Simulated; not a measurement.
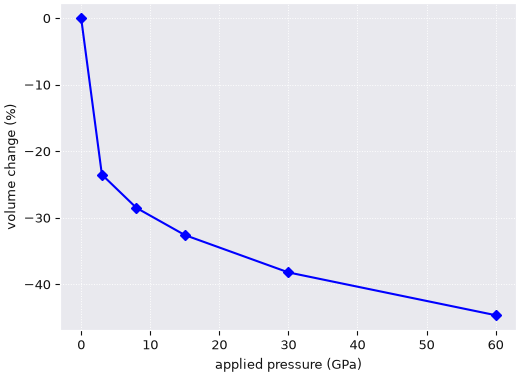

The figure shows the volume change against applied pressure for PtSe₂, space group P-3m1 (No. 164).

Structure:
```yaml
crystal:
  lattice:
    - [3.75160, 0.00000, 0.00000]
    - [-1.87580, 3.24890, 0.00000]
    - [0.00000, 0.00000, 6.50130]
  atoms:
    - { symbol: Pt, position: [0.00000, 0.00000, 0.00000] }
    - { symbol: Se, position: [0.66667, 0.33333, 0.79900] }
    - { symbol: Se, position: [0.33333, 0.66667, 0.20100] }
```

Method: volume, enthalpy and cell of a crystal along a series of hydrostatic pressures at zero temperature, keeping its symmetry; changes are against the given cell; the k mesh follows the cell and the gap; plane waves with PAW datasets, Γ-centred k mesh. Level: PBE, no spin polarisation.

```csv
setting,value
wave cutoff,420 eV
occupations,Gaussian
k mesh at zero pressure,12×12×4
smearing width at zero pressure,0.02 eV
```

Question: What does the volume change do across the range?

Answer: It falls from 0.00 % at applied pressure 0 GPa to −44.63 % at 60 GPa.

Note: coarse k mesh; narrow smearing for a metal; weakly bound, no dispersion correction.

Cost: 6 timed runs behind this (inputs of 3 atoms) needed 39 to 95 s of wall time each (median 76 s), on one thread of Arm Neoverse V2 or Intel Xeon Platinum 8375C (Ice Lake). Of these: PBE cell relaxation, 39 s. The hosts were shared with other jobs. The program was a development build.
